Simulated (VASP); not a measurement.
System: CdI2-type HfS2, space group P-3m1 (No. 164), 3 atoms in the cell.

Space group P-3m1 (No. 164). a = 3.640 Å, b = 3.640 Å, c = 6.056 Å, α = 90.00°, β = 90.00°, γ = 120.00°
| atom | site | symmetry | x | y | z |
| --- | --- | --- | --- | --- | --- |
| Hf | 1a | -3m. | 0.0000 | 0.0000 | 0.0000 |
| S | 2d | 3m. | 0.6667 | 0.3333 | 0.7640 |

Method: PBE, VASP PAW PBE potentials, release 64 (Hf_pv, S), no spin polarisation, no spin-orbit coupling, 9×9×6 k mesh, 520 eV cutoff, Gaussian smearing of 0.02 eV (VASP).

What will the band structure and density of states look like? The path is Γ–M–K–Γ–A–L–H–A|L–M|K–H.

The material is gapped. The gap along this path is 1.20 eV and indirect, from the valence-band top between K and Γ to the conduction-band bottom at L; the smallest direct gap is 1.99 eV, between Γ and M. At Γ the top valence band lies only 0.04 eV lower. The top valence band spans 1.8 eV and the lowest conduction band 1.6 eV. The direct gaps are 4.24 eV at K, 2.10 eV at L and 2.08 eV at Γ. Within the window shown, the tallest peak of the filled states lies 2.4 eV under the valence-band top, at about 4.5 states per eV and cell.

Spin-orbit coupling is left out, which matters for Hf. LDA, GGA and most meta-GGA functionals understate gaps. The cell was derived from a database entry in an earlier step, so it needn't be the measured one.

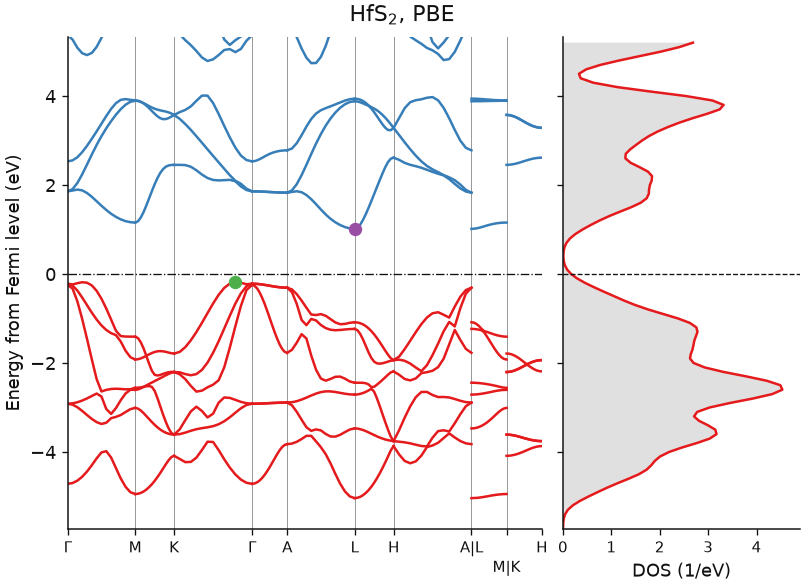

Band structure and density of states. Energies are counted from the Fermi level. The DOS curve is built from the levels of the k mesh with Gaussians 0.55 eV wide, which also blur the band edges; ripples of that width can come from the mesh.

The PBE band structure behind this (3 atoms in its input) took 2 min (wall time) on one MPI rank of Intel Xeon 6975P-C (Granite Rapids). The command was `mpirun -np 1 vasp_std > vasp.out`. The host was shared with other jobs.
